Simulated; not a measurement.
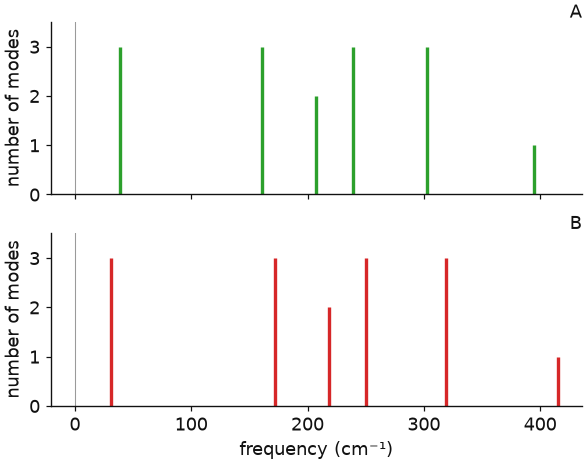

The figure compares two calculations of the zone-centre optical phonon frequencies (the three acoustic modes are left out). The first is for TiCo₂, space group Fd-3m (No. 227).

Cell as given: a = 4.601 Å, b = 4.601 Å, c = 4.601 Å, α = 60.00°, β = 60.00°, γ = 60.00°; 6 atoms.

Computed with an electronic-structure code: harmonic phonon frequencies at the zone centre with atoms at rest in the given cell, without the long-range term of polar modes, the three translations left out, imaginary frequencies are negative; plane waves with PAW datasets, Γ-centred k mesh. Level: PBEsol, no spin polarisation.

wave cutoff 420 eV; k mesh 10×10×10; occupations Fermi–Dirac; smearing width 0.15 eV; pressure 6 GPa; phonon method linear response.

In the second, the cell is expanded by 2.5 % in volume, to 11.77 Å³/atom, with shape and atoms relaxed (pressure 0 GPa against 6).

Question: Which of A and B is the second calculation, and what did the change do?

Answer: A. The highest mode falls from 415.0 to 394.3 cm⁻¹ (−5.0 %) and the lowest optical mode rises from 30.6 to 38.4 cm⁻¹ (+25 %). The shift of the highest mode amounts to a Grüneisen parameter of 2.05.

For both, limits of the calculation: metal sensitive to the k mesh; no spin polarisation, a magnetic state may lie lower.

Timing: of two timed runs behind this (PBEsol phonon), the shorter took 2.8 min of wall time and the longer 4.3 min, on 2 threads of Arm Neoverse V2 or virtual AMD Turin (Zen 5). Launch command: `dft run input.yaml --threads 2 --pin off --max-ram 6144MiB --backend cpu --events-out ev --progress --plain --runs-dir out`. The hosts were shared, and the program was a development build.
